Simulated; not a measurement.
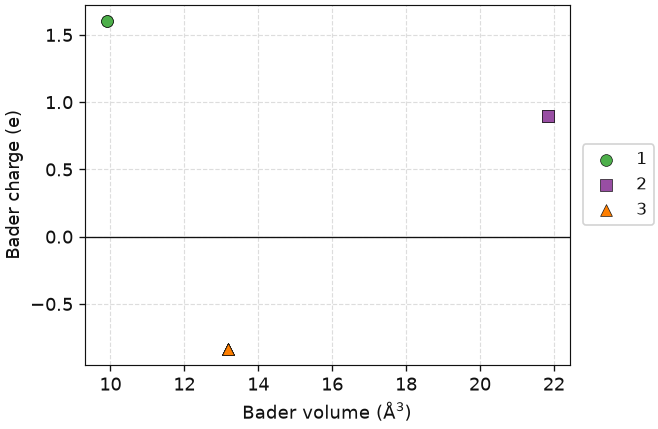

Bader charges of the atoms (positive: electrons lost), against the volumes of their basins.

System: RbVF₃, space group Pm-3m, 10 atoms in the cell.

Level of theory: DFT with r2SCAN, PAW plane waves, spin-polarised, 5×5×5 k mesh, 500 eV cutoff, Fermi-Dirac smearing of 0.1 eV.

Which number is which element?

Answer. 1 is V; 2 is Rb; 3 is F. The Bader charges are V +1.60 e, Rb +0.90 e and F −0.83 e.

This magnetic state lies 9 meV an atom above the lowest one found.

The run behind this (10 atoms in its input) took 52 s of wall time on 2 threads (processor not recorded). The program was a development build.
